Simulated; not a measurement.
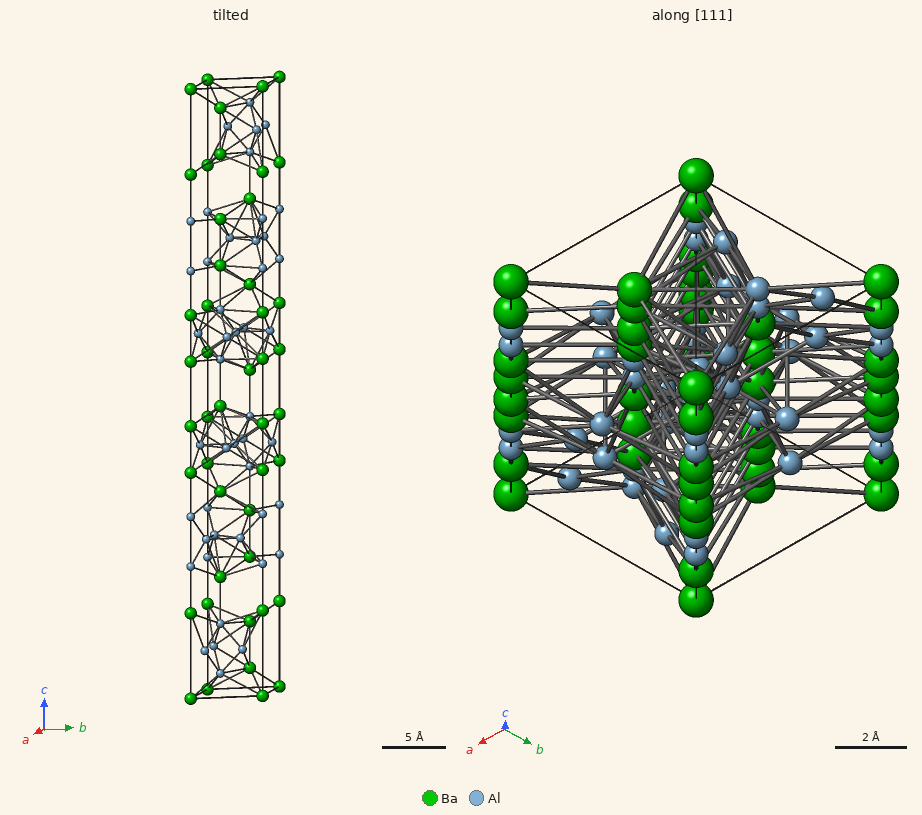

The figure gives a ball-and-stick picture of the atoms, viewed slightly off an axis and along [111]. The conventional unit cell is drawn as a box.

- Its composition is Ba₇Al₁₀.
- The atoms follow space group R-3m (No. 166); the Bravais lattice is rhombohedral (trigonal R).
- One cell contains 21 Ba, 30 Al, 51 atoms in all.
- The numbers of neighbours within bonding distance are Ba 10 to 14 (mean 12.3) and Al 9 to 10 (mean 9.4).

Provenance: a structure listed in the Materials Project. Earlier steps of the study may have refined or changed the cell and positions. The program was used for an electronic-structure calculation on it.

Time and hardware: the PBE single point behind this took 11 s of wall time on 4 threads of Intel Xeon 6975P-C (Granite Rapids). Shared host; development build.
